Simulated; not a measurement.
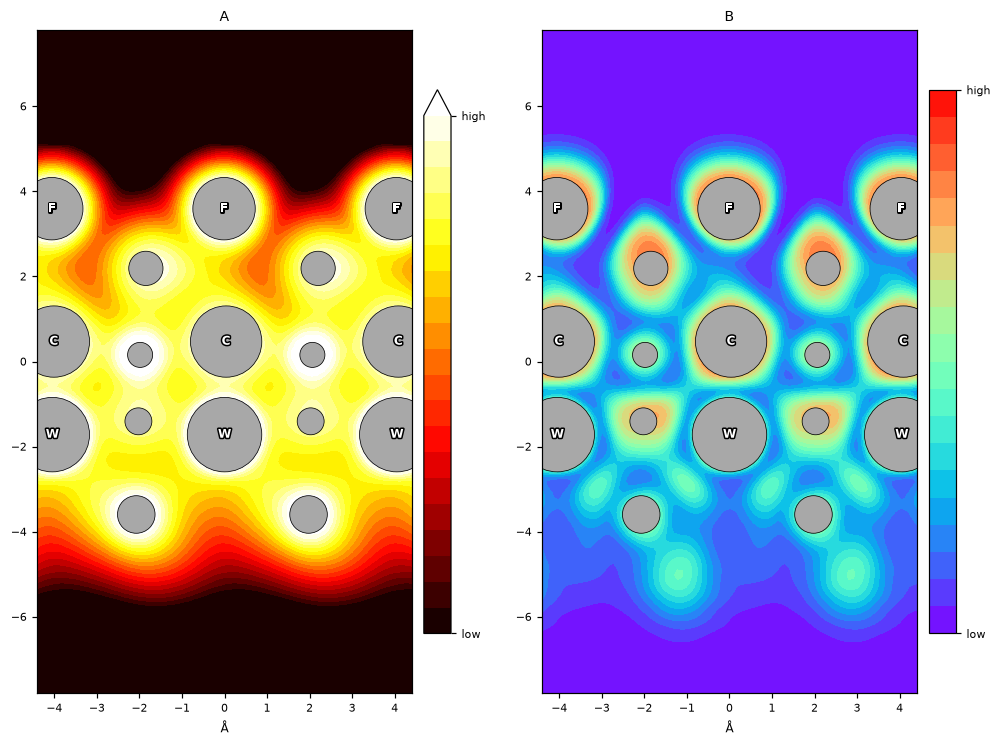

W$_{4}$C$_{4}$F (slab): 2 fields on the (11̄0) plane of the calculation cell, a cut from vacuum to vacuum, with unlabelled colour scales. Grey discs cover the atomic cores.

Relaxed with some atoms or directions held in place (force components of up to 1.7 eV/Å remain); computed without spin polarisation.

Theory: DFT PBEsol, scalar-relativistic, plane waves, PAW.

Question: Which field does each panel show? The fields are: electron localisation function and valence pseudo-density.

Answer: Panel A: valence pseudo-density. Panel B: electron localisation function.

Run time: the PBEsol relaxation behind this (9 atoms in its input) took 4.8 min on 2 threads of Intel Xeon Platinum 8259CL (Skylake/Cascade Lake), with a peak memory of 0.94 GiB. The host was shared, and the program was a development build.
